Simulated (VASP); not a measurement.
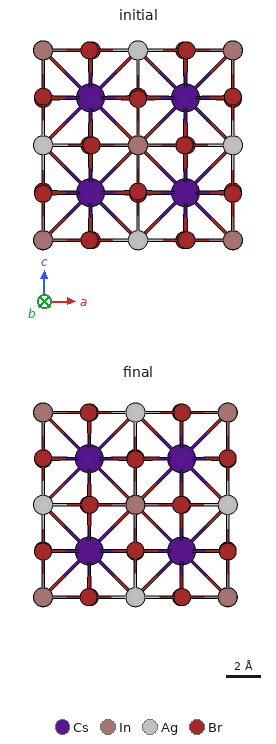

The structure of crystalline Cs₂InAgBr₆ (set up in Fm-3m) before (top) and after (bottom) a relaxation, at one scale.

A ball-and-stick model of the conventional cell (4 times the calculation's cell), seen along the b axis. Lengths and directions refer to the drawn axes.

The run lets cell and atoms move.

Theory: Kohn-Sham DFT of a periodic cell, PBEsol, VASP PAW PBE potentials, recommended in VASP.

The input:
```
SYSTEM = Cs2InAgBr6
PREC = Accurate
ENCUT = 600
EDIFF = 1E-6
ISMEAR = 0
SIGMA = 0.03
LREAL = .FALSE.
LASPH = .TRUE.
NELM = 80
ALGO = Normal
ISIF = 3
LWAVE = .FALSE.
LCHARG = .FALSE.
GGA = PS
IBRION = 2
NSW = 90
EDIFFG = -0.01
KPAR = 2
```

Launched with:
```bash
cat potpaw_PBE.64/Cs_sv/POTCAR potpaw_PBE.64/In_d/POTCAR potpaw_PBE.64/Ag/POTCAR potpaw_PBE.64/Br/POTCAR > POTCAR
mpirun -np 2 vasp_std > vasp.out
```

What changed between the two?

The energy falls by 17.9 meV per atom in 7 geometry steps. The largest force component goes from 0.00055 to 0.005 eV/Å. Pressure: −1.85 GPa at the start and −0.02 GPa at the end. The largest moves relative to the cell, 0.032 Å, are those of Br atoms. Cs and Ag and In stay in place. Cell: a = b = c 11.224 → 10.919 Å (−2.7 %). Volume −7.9 %. Among the contacts that change: Ag–Br 2.873 → 2.763 Å, Br–Cs 3.969 → 3.860 Å, Br–In 2.739 → 2.697 Å. The space group stays Fm-3m (No. 225).

The PBEsol cell relaxation behind this (10 atoms in its input) took 7.6 min of wall time on 2 MPI ranks of Intel Xeon 6975P-C (Granite Rapids). The host was shared with other jobs.
